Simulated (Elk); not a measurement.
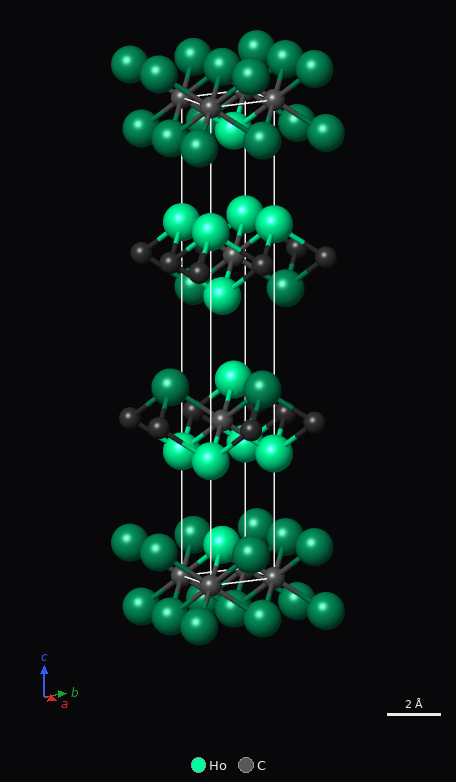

Figure 1. The structure as given in the input (ball-and-stick view of the cell 3 times as large as that of the calculation, set on its symmetry axes, seen slightly off an axis; neighbours outside the cell are drawn fainter). An atom can appear more than once, as a periodic image.

## Single-point calculation of Ho2C (part 1 of 2)

Ho2C (3 atoms in the cell), computed with DFT, LDA (Perdew-Wang), all-electron APW+lo, Dirac cores, scalar-relativistic bands, spin-polarised (Elk 11.2.3 (patched build)).

The structure derives from a Materials Project entry. It belongs to a series of runs on one base structure; here: magnetic structure factors without spin-orbit coupling, Elk.

**Standard output**
```
┌─────────────────────────────────┐
│ Elk code version 11.2.3 started │
└─────────────────────────────────┘

┌──────────────────┐
│ Current task : 0 │
└──────────────────┘

┌────────────────────┐
│ Current task : 195 │
└────────────────────┘

Info(sfacrho): density structure factors written to SFACRHO.OUT

 Energy window :   -1100000.000       1100000.000

┌────────────────────┐
│ Current task : 196 │
└────────────────────┘

Info(sfacmag): magnetic structure factors written to SFACMAG_j.OUT
 for magnetic components j =  1
 (this corresponds to the z-component of the magnetisation)

 Energy window :   -1100000.000       1100000.000

┌──────────────────┐
│ Elk code stopped │
└──────────────────┘
```

**INFO.OUT (set-up, first and last loops)**
```
┌─────────────────────────┐
│ Elk code version 11.2.3 │
└─────────────────────────┘

All units are atomic (Hartree, Bohr, etc.)

┌─────────────────────────────────────────────────┐
│ Ground-state run starting from atomic densities │
└─────────────────────────────────────────────────┘

Lattice vectors :
   3.372721127       1.947241451       11.46253132
  -3.372721127       1.947241451       11.46253132
   0.000000000      -3.894482901       11.46253132

Reciprocal lattice vectors :
  0.9314712172      0.5377851580      0.1827166307
 -0.9314712172      0.5377851580      0.1827166307
  0.6374735138E-17  -1.075570316      0.1827166307

Unit cell volume      :    451.6812103
Brillouin zone volume :   0.5491709812

Muffin-tin inner radius fraction :   0.1000000000E-01

Nuclei treated as point charges

Species : 1 (Ho)
 parameters loaded from : Ho.in
 name : holmium
 nuclear charge    :   -67.00000000
 electronic charge :    67.00000000
 atomic mass :    300649.5814
 muffin-tin radius :    2.590000000
 number of radial points in muffin-tin :   1049
 inner part over the whole radius :   0.9851526872E-02
 number on inner part of muffin-tin    :    757
 approximate nuclear radius :   0.9754464560E-04
 number of mesh points to nuclear radius :    405
 atomic positions (lattice), magnetic fields (Cartesian) :
  1 :  -0.26025291 -0.26025291 -0.26025291    0.00000000  0.00000000 -0.50000000
  2 :   0.26025291  0.26025291  0.26025291    0.00000000  0.00000000 -0.50000000

Species : 2 (C)
 parameters loaded from : C.in
 name : carbon
 nuclear charge    :   -6.000000000
 electronic charge :    6.000000000
 atomic mass :    21894.16674
 muffin-tin radius :    1.670000000
 number of radial points in muffin-tin :    449
 inner part over the whole radius :   0.9394169561E-02
 number on inner part of muffin-tin    :    309
 approximate nuclear radius :   0.4747601631E-04
 number of mesh points to nuclear radius :    135
 atomic positions (lattice), magnetic fields (Cartesian) :
  1 :   0.00000000  0.00000000  0.00000000    0.00000000  0.00000000  0.00000000

Total number of atoms per unit cell :    3
Total muffin-tin volume :    165.0610415
 ratio of muffin-tin to unit cell volume :   0.3654370333

Spin treatment :
 spin-polarised
 global magnetic field (Cartesian) :    0.000000000       0.000000000       0.000000000
 collinear magnetisation in z-direction

Number of Bravais lattice symmetries :   12
Number of crystal symmetries         :   12
Crystal has inversion symmetry
Real symmetric eigensolver will be used

k-point grid :      8     8     8
k-point offset :    0.000000000       0.000000000       0.000000000
k-point set is reduced with full crystal symmetry group
Total number of k-points :       65

Muffin-tin radius times maximum |G+k| :    7.500000000
 using average radius
Maximum |G+k| for APW functions       :    3.284671533
Maximum (1/2)|G+k|²                   :    5.394533539
Maximum |G| for potential and density :    14.00000000
Constant for pseudocharge density :    9
 order of it for each species :   16  16
 order of it for pair densities of each species (exact exchange by exxq0 0: 17) :   14   4
Radial integration step length :    4

G-vector grid sizes :     54    54    54
Number of G-vectors :    20871

Maximum angular momentum used for
 APW functions            :    9
 outer part of muffin-tin :    7
 inner part of muffin-tin :    2

Total nuclear charge    :   -140.0000000
Total core charge       :    94.00000000
Total valence charge    :    46.00000000
Total excess charge     :    0.000000000
Total electronic charge :    140.0000000

Effective Wigner radius, rₛ :   0.9166533428

Number of empty states         :     42
Total number of valence states :    132
Total number of core states    :     94

Third-order local-orbitals added for an l without core states : T
Total number of local-orbitals :     76

Exchange-correlation functional :      3     0     0
 Perdew-Wang/Ceperley-Alder, Phys. Rev. B 45, 13244 (1992)
 gradient requirement :    0
 local density approximation (LDA)

Smearing type :    3
 Fermi-Dirac
Smearing width :   0.1102500000E-02
Effective electronic temperature (K) :    348.1419648

Mixing type :    3
 Broyden mixing, J. Phys. A: Math. Gen. 17, L317 (1984)

Kohn-Sham potential initialised from atomic data

┌──────────────────────────────┐
│ Self-consistent loop started │
└──────────────────────────────┘

┌─────────────────┐
│ Loop number : 1 │
└─────────────────┘

Energies :
 Fermi                       :     0.27858545296214
 sum of occupied eigenvalues :     -15500.683561415
 electron kinetic            :      27638.699724805
 core electron kinetic       :      27159.859799580
 Coulomb                     :     -52384.565110732
 Coulomb potential           :     -42847.108993144
 nuclear-nuclear             :     -2133.3760698846
 electron-nuclear            :     -57691.122248959
 Hartree                     :      7439.9332081112
 Madelung                    :     -30961.010614160
 xc potential                :     -291.05880228498
 xc effective B-field        :     -1.2970466825729
 external B-field            :      0.0000000000000
 exchange                    :     -508.37049377001
 correlation                 :     -13.614597604581
 electron entropic           :    -0.22797678384925E-03
 total energy                :     -25267.850705278
 (external B-field energy excluded from total)

Charges :
 core                        :    94.00000000
 valence                     :    46.00000000
 interstitial                :    8.701672526
 muffin-tins (core leakage)
  species : 1 (Ho)
   atom 1                    :    62.49753687     (  0.1598246326E-04)
   atom 2                    :    62.49753687     (  0.1598246326E-04)
  species : 2 (C)
   atom 1                    :    6.303253726     (  0.1138443061E-04)
 total in muffin-tins        :    131.2983275
 total calculated charge     :    139.9980166
 total charge                :    140.0000000
 error                       :   0.1983401414E-02

Moments :
 interstitial                :   0.1814181973
 muffin-tins
  species : 1 (Ho)
   atom 1                    :    6.940282846
   atom 2                    :    6.940282846
  species : 2 (C)
   atom 1                    :  -0.3869582641E-01
 total in muffin-tins        :    13.84186987
 total moment                :    14.02328806

┌─────────────────┐
│ Loop number : 2 │
└─────────────────┘

Energies :
 Fermi                       :     0.27617789863598
 sum of occupied eigenvalues :     -15504.223687394
 electron kinetic            :      27653.264706041
 core electron kinetic       :      27167.638497864
 Coulomb                     :     -52392.208772999
 Coulomb potential           :     -42840.874326590
 nuclear-nuclear             :     -2133.3760698846
 electron-nuclear            :     -57712.619797951
 Hartree                     :      7453.7870948366
 Madelung                    :     -30971.771609704
 xc potential                :     -315.40424739005
 xc effective B-field        :     -1.3011798255045
 external B-field            :      0.0000000000000
 exchange                    :     -508.74317401246
 correlation                 :     -13.622709211518
 electron entropic           :    -0.23431941051320E-03
 total energy                :     -25261.310184501
 (external B-field energy excluded from total)

Charges :
 core                        :    94.00000000
 valence                     :    46.00000000
 interstitial                :    8.620339075
 muffin-tins (core leakage)
  species : 1 (Ho)
   atom 1                    :    62.57079257     (  0.1549713573E-04)
   atom 2                    :    62.57079257     (  0.1549713573E-04)
  species : 2 (C)
   atom 1                    :    6.238075778     (  0.1142349172E-04)
 total in muffin-tins        :    131.3796609
 total calculated charge     :    139.9980648
 total charge                :    140.0000000
 error                       :   0.1935167630E-02

Moments :
 interstitial                :   0.1629577067
 muffin-tins
  species : 1 (Ho)
   atom 1                    :    6.931164504
   atom 2                    :    6.931164504
  species : 2 (C)
   atom 1                    :  -0.3851182225E-01
 total in muffin-tins        :    13.82381719
 total moment                :    13.98677489

RMS change in Kohn-Sham potential (target) :    2.063841119     (  0.1000000000E-05)
Absolute change in total energy (target)   :    6.540520777     (  0.1000000000E-04)

[... loops left out ...]

┌──────────────────┐
│ Loop number : 38 │
└──────────────────┘

Energies :
 Fermi                       :     0.25424482642930
 sum of occupied eigenvalues :     -15509.147201969
 electron kinetic            :      27804.350200714
 core electron kinetic       :      27163.940020268
 Coulomb                     :     -52550.629880559
 Coulomb potential           :     -42606.893741661
 nuclear-nuclear             :     -2133.3760698846
 electron-nuclear            :     -58263.274379575
 Hartree                     :      7846.0205689012
 Madelung                    :     -31247.183009728
 xc potential                :     -706.18256877293
 xc effective B-field        :    -0.42109187540578
 external B-field            :      0.0000000000000
 exchange                    :     -518.56948671958
 correlation                 :     -13.921690839638
 electron entropic           :    -0.13564204221523E-02
 total energy                :     -25278.772213824
 (external B-field energy excluded from total)

Charges :
 core                        :    94.00000000
 valence                     :    46.00000000
 interstitial                :    5.346901813
 muffin-tins (core leakage)
  species : 1 (Ho)
   atom 1                    :    64.93707679     (  0.1293119485E-04)
   atom 2                    :    64.93707679     (  0.1293119485E-04)
  species : 2 (C)
   atom 1                    :    4.778944615     (  0.1156345286E-04)
 total in muffin-tins        :    134.6530982
 total calculated charge     :    139.9992508
 total charge                :    140.0000000
 error                       :   0.7491847709E-03

Moments :
 interstitial                :   0.1238468425
 muffin-tins
  species : 1 (Ho)
   atom 1                    :    3.674725213
   atom 2                    :    3.674725213
  species : 2 (C)
   atom 1                    :   0.4590142354E-01
 total in muffin-tins        :    7.395351850
 total moment                :    7.519198692

RMS change in Kohn-Sham potential (target) :   0.9894300266E-06 (  0.1000000000E-05)
Absolute change in total energy (target)   :   0.4203666322E-05 (  0.1000000000E-04)

Convergence targets achieved
```

Time and hardware: the Elk run behind this (3 atoms in its input) took 4 min (wall time) on 2 threads of Intel Xeon 6975P-C (Granite Rapids). The command was `OMP_NUM_THREADS=2 elk`. The host was shared with other jobs, which can slow a run.
